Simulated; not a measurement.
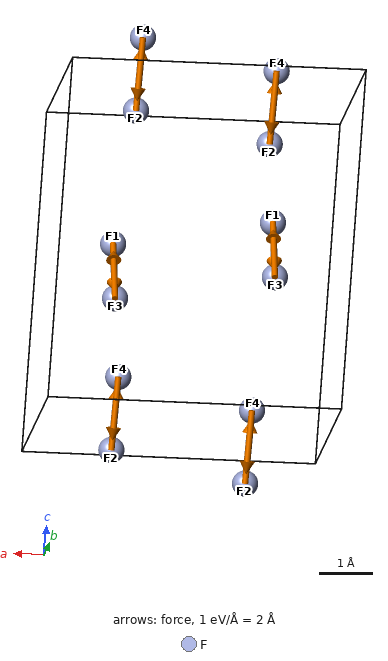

Starting geometry of solid F (built on the database structure type) with the computed forces as orange arrows. A ball-and-stick model of the conventional cell (2 times the calculation's cell), seen from a free direction. Lengths and directions refer to the drawn axes.

These are results of an electronic-structure code, DFT, r2SCAN+rVV10, plane waves, PAW, not measurements.

Input file:
```yaml
crystal:
  lattice:
    - [2.8386608469, -1.7803608506, 0.0295160967]
    - [2.8386608469, 1.7803608506, 0.0295160967]
    - [-0.5480148889, 0.0, 6.8234050641]
  atoms:
    - { symbol: F, position: [0.5886277825, 0.9186379703, 0.5937844621] }
    - { symbol: F, position: [0.0813620297, 0.4113722175, 0.9062155379] }
    - { symbol: F, position: [0.4113722175, 0.0813620297, 0.4062155379] }
    - { symbol: F, position: [0.9186379703, 0.5886277825, 0.0937844621] }
kpoints:
  mp_grid: { grid: [8, 8, 4] }
hamiltonian:
  xc: r2scan
  dispersion: rvv10
scf:
  occupations: { method: fermi_dirac, width: 0.02 }
relax:
  f_tol: 0.005
  cell: {}
```

Launched with:
```bash
dft run input.yaml --threads 2 --pin off --max-ram 2211MiB --backend cpu --events-out ev --progress --plain --runs-dir out
```

Question: What follows when this structure is relaxed?

Answer: It isn't relaxed: the largest force vector, on F atoms, is 0.62 eV/Å. Measured relative to the changing cell, the final displacements run against the starting forces (cosine between the two patterns −0.70). The largest moves relative to the cell, 0.042 Å, are those of F1, F2, F3 and F4. F1 goes roughly along [−1 −3 1]. The volume changes by −24.3 %, with a 5.678 → 4.946 Å (−12.9 %), b 3.561 → 3.231 Å (−9.3 %), c 6.845 → 6.535 Å (−4.5 %), β 94.0° → 89.6°. Among the contacts that change: F1–F3 1.417 → 1.401 Å. The space group stays C2/c (No. 15). The energy falls by 23.8 meV per atom in 18 accepted moves (22 points after the start). The largest force component goes from 0.56 to 0.0023 eV/Å. The pressure goes from −2.37 to −0.03 GPa. The line search rejected the trial steps at points 3, 19 of the run, counted from 0. The SCF was repeated twice at an unchanged geometry on a basis and grid sized afresh for the cell, which shifted the energy by 5.5 meV per atom at most.

The r2SCAN+rVV10 relaxation behind this (4 atoms in its input) took 2.1 min on 2 threads of AMD EPYC 7R43 (Zen 3), with a peak memory of 0.71 GiB. The host was shared, and the program was a development build.
